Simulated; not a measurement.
Consider TaN.

Input

```
crystal:
  lattice:
    - [0.0, 2.1964814589, 2.1964814589]
    - [2.1964814589, 0.0, 2.1964814589]
    - [2.1964814589, 2.1964814589, 0.0]
  atoms:
    - { symbol: Ta, position: [0.5, 0.5, 0.5] }
    - { symbol: "N", position: [0.0, 0.0, 0.0] }
hamiltonian:
  xc: pbe
  pseudopotentials: { kind: paw }
kpoints:
  mp_grid: { grid: [10, 10, 10] }
scf:
  occupations: { method: fermi_dirac, width: 0.05 }
output:
  forces: true
  stress: true
  eigenvalues: true
  write_density: true
  write_potential: true
  elf: true
  volumetric_format: npy
```

Command:

```sh
dft run input.yaml --threads 2 --pin off --max-ram 5632MiB --backend cpu --events-out ev --progress --plain --runs-dir out
```

Below, planes, directions and counts refer to the conventional cell (a = 4.39 Å, b = 4.39 Å, c = 4.39 Å, α = 90.00°, β = 90.00°, γ = 90.00°).

Space group Fm-3m; a cell that goes back to a database of computed crystals (as listed there, or changed since), not necessarily the ambient phase; computed pressure about 6 GPa in this cell.

Computed with Kohn-Sham DFT of a periodic cell, PBE, built-in PAW.

What will maps of the valence pseudo-density and electron localisation function show?

Answer. Ta–N (2.20 Å): ρ is about 0.54 e/Å³ halfway; the ELF peaks at about 0.80 in the valence shell of N, 0.7 Å from its nucleus, and is about 0.15 at the midpoint; no shared electron pair shows on this line.
Ta–Ta (3.11 Å): ρ is about 0.24 e/Å³ halfway; the ELF is about 0.20 at the midpoint; no localised pair shows between them.

Does the calculation make it a metal, or give it a gap?

Answer. It has no gap at the Fermi level in this calculation; for some compounds with open d or f shells that is a failure of the functional, or of the magnetic order tried, and not a property.

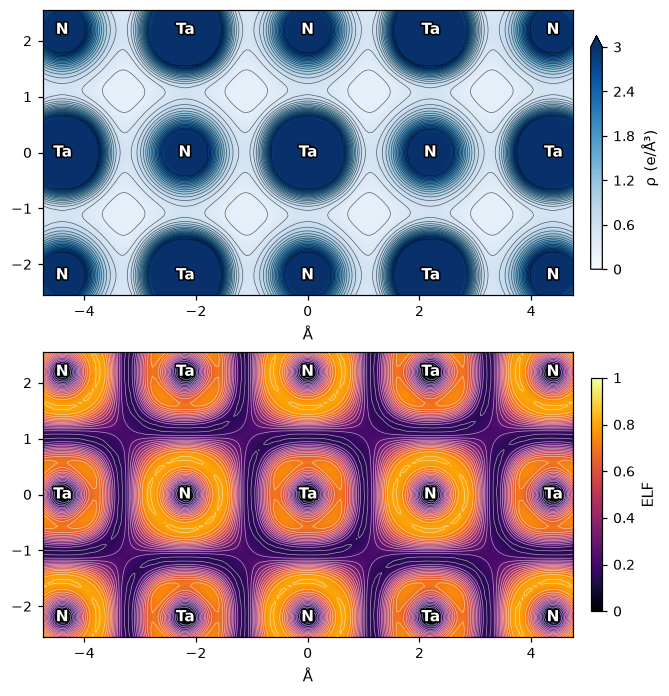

Computed valence pseudo-density and electron localisation function on the (010) plane of the conventional cell, in this order. 

In a PAW calculation such maps are meaningful between the atoms, not at the nuclei.

Run time: the PBE single point behind this (2 atoms in its input) needed 1.1 s (wall time) on 2 threads of Arm Neoverse V1, with a peak memory of 0.28 GiB. The host was shared, so the time is rough. The program was a development build.
